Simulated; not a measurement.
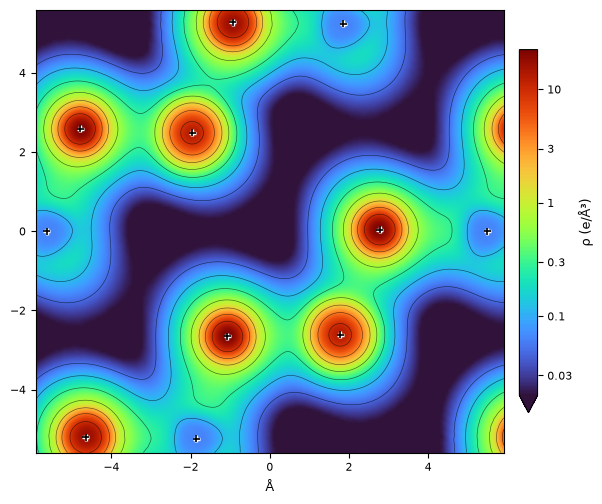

The valence pseudo-density on a plane through atoms (crosses mark nuclei in the plane).

Method: DFT PBE, scalar-relativistic, plane waves, PAW.

Candidates:
A. Al8In8Sb15Te (cell charge +1, with a compensating background) (cell with a defect), a = 11.12 Å, b = 11.12 Å, c = 11.12 Å, α = 109.37°, β = 109.52°, γ = 109.52°. 
B. Al7CrIn8Sb16 (cell charge −1, with a compensating background) (cell with a defect), a = 11.12 Å, b = 11.12 Å, c = 11.12 Å, α = 109.37°, β = 109.52°, γ = 109.52°. Spin-polarised.

> Which system is this?

Candidate A: Al8In8Sb15Te on the (101̄) plane of the calculation cell, which holds Al, In, Te and Sb. Al–Sb (2.70 Å): ρ is about 0.39 e/Å³ halfway. Al–Te (2.79 Å): ρ at the midpoint is about 0.35 e/Å³.

Timing: of two timed runs behind this (PBE relaxation; inputs of 32 atoms), the shorter needed 72 s of wall time and the longer 3 min, on 4 threads of virtual AMD Turin (Zen 5). The hosts were shared, and the program was a development build.
